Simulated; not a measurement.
## Electronic structure of ZnSe$_{2}$ in real space

Input file:

```
crystal:
  lattice:
    - [6.1991532596, 0.0, 0.0]
    - [0.0, 6.1991532596, 0.0]
    - [0.0, 0.0, 6.1991532596]
  atoms:
    - { symbol: Zn, position: [0.5, 0.5, 0.0] }
    - { symbol: Zn, position: [0.5, 0.0, 0.5] }
    - { symbol: Zn, position: [0.0, 0.5, 0.5] }
    - { symbol: Zn, position: [0.0, 0.0, 0.0] }
    - { symbol: Se, position: [0.1099629536, 0.8900370464, 0.3900370464] }
    - { symbol: Se, position: [0.8900370464, 0.3900370464, 0.1099629536] }
    - { symbol: Se, position: [0.3900370464, 0.1099629536, 0.8900370464] }
    - { symbol: Se, position: [0.6099629536, 0.6099629536, 0.6099629536] }
    - { symbol: Se, position: [0.8900370464, 0.1099629536, 0.6099629536] }
    - { symbol: Se, position: [0.1099629536, 0.6099629536, 0.8900370464] }
    - { symbol: Se, position: [0.6099629536, 0.8900370464, 0.1099629536] }
    - { symbol: Se, position: [0.3900370464, 0.3900370464, 0.3900370464] }
basis:
  ecutwfc: 420
kpoints:
  mp_grid: { grid: [4, 4, 4] }
hamiltonian:
  xc: pbesol
scf:
  occupations: { method: gaussian, width: 0.02 }
output:
  forces: true
  stress: true
  eigenvalues: true
  write_density: true
  write_potential: true
  elf: true
  volumetric_format: npy
relax:
  adjacent_minimum: "off"
  f_tol: 0.008
  max_steps: 50
  cell: { stress_tol: 0.08, p_target: 2.0 }
```

Command:

```sh
dft run input.yaml --threads 2 --pin off --max-ram 5120MiB --backend cpu --events-out ev --progress --plain --runs-dir out
```

Below, planes, directions and counts refer to the conventional cell (a = 6.18 Å, b = 6.18 Å, c = 6.18 Å, α = 90.00°, β = 90.00°, γ = 90.00°).

The fields are those of the run's last geometry, not of the input's.

Space group Pa-3; a cell that goes back to a database of computed crystals (as listed there, or changed since), not necessarily the ambient phase.

Level of theory: DFT PBEsol, scalar-relativistic, plane waves, PAW.

The density is the valence pseudo-density of a PAW calculation; it isn't the true density close to the nuclei.

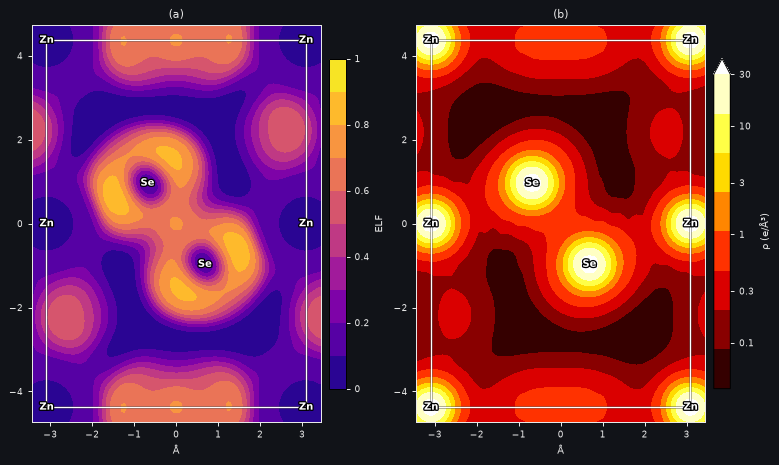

Figure 1. (a) electron localisation function; (b) valence pseudo-density on the (101) plane of the conventional cell.

Q: Describe what can be read from this map.

A: The section cuts through Zn and Se sites. Se–Se (2.37 Å): the density is about 0.6 e/Å³ at the midpoint; the ELF peaks at about 0.70 between the atoms. Zn–Se (2.59 Å): the density is about 0.36 e/Å³ at the midpoint; the ELF is about 0.55 at the midpoint. Between the atoms the lowest density in this plane is 0.04 e/Å³.

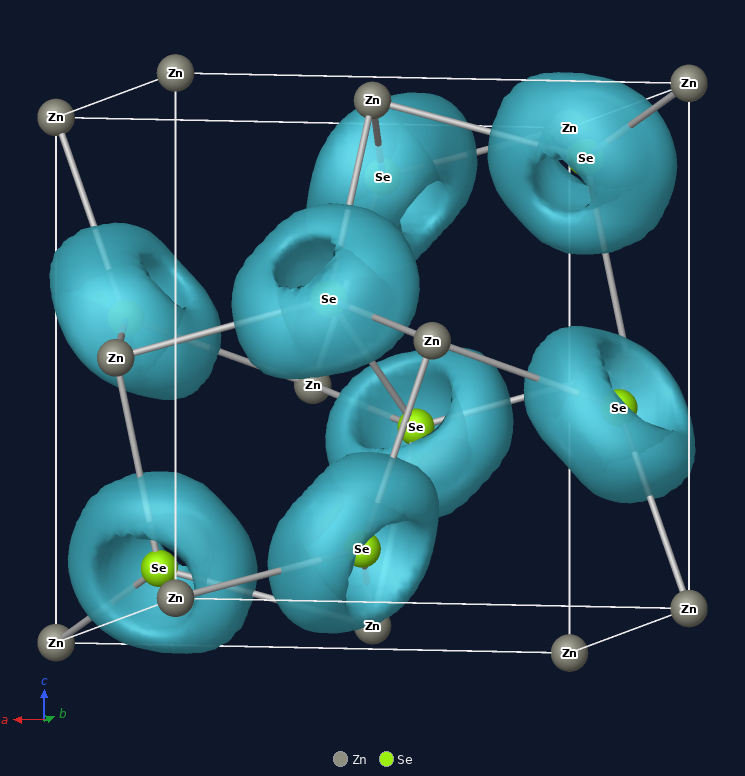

Figure 2. Isosurface of the ELF at 0.75 (cyan), seen at an oblique angle. Core shells and regions of very low density are left out. Sticks mark near contacts.

Q: Where are the electrons localised?

A: At this value the surface marks out eight regions wrapped around Se (the valence shell of each), counted in one cell of 12 atoms. Regions shared between cells count once.

Q: Does the calculation give a band gap?

A: It is gapped, with a Kohn–Sham gap of 0.70 eV on the k-point mesh (the band edges may lie off the mesh, which would make the gap smaller).

Cost: the run behind this (12 atoms in its input) took 43 s (wall time) on 2 threads of Intel Xeon Platinum 8488C (Sapphire Rapids), with a peak memory of 0.78 GiB. The host was shared with other jobs. The program was a development build.
